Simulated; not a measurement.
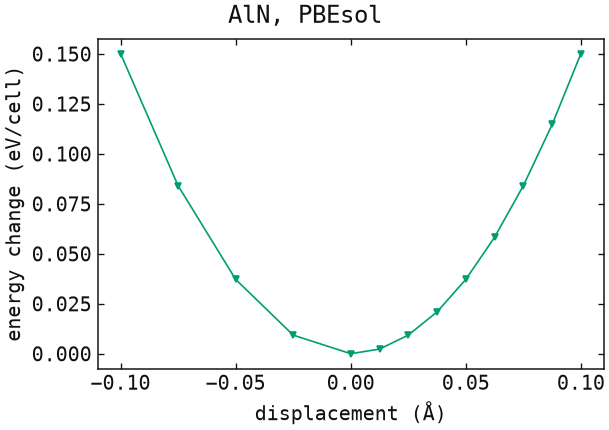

Computed with an electronic-structure code: all atoms of one element of a crystal moved along a line, all else fixed, by plane-wave density functional theory with PAW datasets, free energies less that of the undisturbed cell; scalar-relativistic. Level: PBEsol, no spin polarisation.

| setting | value |
| --- | --- |
| wave cutoff | 420 eV |
| k mesh | 12×12×6 |
| occupations | Gaussian |
| smearing width | 0.05 eV |
| k shift | (0, 0, 0) (mesh steps) |
| start | as given |
| moved element | Al |
| direction | (−0.866, −0.5, 0) (Cartesian unit vector) |

The given structure:
```
CELL_PARAMETERS angstrom
3.31212 0.00000 0.00000
-1.65606 2.86838 0.00000
0.00000 0.00000 4.18756
ATOMIC_POSITIONS crystal
Al 0.33333 0.66667 0.75000
Al 0.66667 0.33333 0.25000
N 0.33333 0.66667 0.25000
N 0.66667 0.33333 0.75000
```

Energy change against displacement for AlN, space group P6_3/mmc (No. 194).

The points at displacement −0.075, −0.025, 0.05 and 0.1 follow from computed ones by symmetry.

The energy rises on both sides of the starting structure, which is therefore the lowest of these points. The energy change is 0.1502 eV/cell at displacement −0.1000 Å and 0.1502 eV/cell at 0.1000 Å; the lowest computed point is at displacement 0.0000 Å (0.0000 eV/cell), in a single well. The harmonic force constant k (E = k x²/2 near the start) is 29.7 eV/Å².

Keep in mind: reference crystal is not relaxed.

Timing: 9 of the runs behind this (PBEsol single point; inputs of 4 atoms) took 2 to 10 s of wall time each (median 7 s), on one thread of Arm Neoverse V2. Launch command: `dft run input.yaml --threads 1 --pin off --max-ram 2560MiB --backend cpu --events-out ev --progress --plain --runs-dir out`. The hosts were shared, so the times are rough. The program was a development build.
